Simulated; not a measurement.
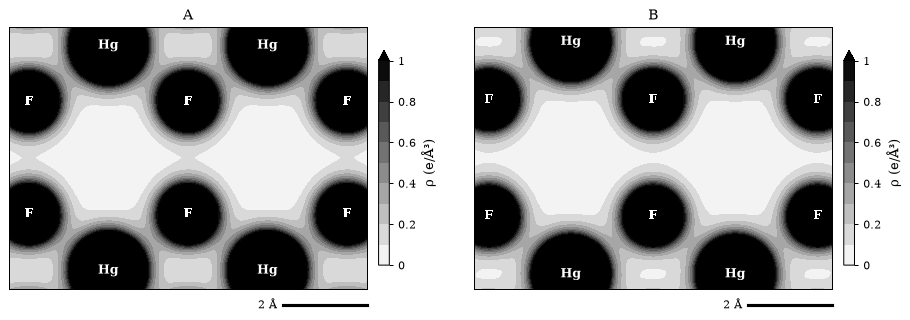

HgF₂. The valence pseudo-density of two cells that differ in size, on the (011̄) plane of each (indices in the axes of the calculation cell), at one length scale and on one colour scale: B has 14.2 Å³ an atom and A 12.9.

The calculation used an electronic-structure code, DFT PBE+D3(BJ), scalar-relativistic, plane waves, PAW.

The density is the valence pseudo-density of a PAW calculation; it isn't the true density close to the nuclei.

What changes from the larger cell to the smaller?

From the larger cell to the smaller, the shortest Hg–F contact goes from 2.40 to 2.33 Å, and the density at its midpoint from 0.35 to 0.42 e/Å³; the pressure goes from 3.0 to 16 GPa.

Time and hardware: of two timed runs behind this (PBE+D3(BJ) single point), the shorter took 1.4 s of wall time and the longer 1.5 s, on one thread of Intel Xeon Platinum 8488C (Sapphire Rapids). Shared hosts; development build.
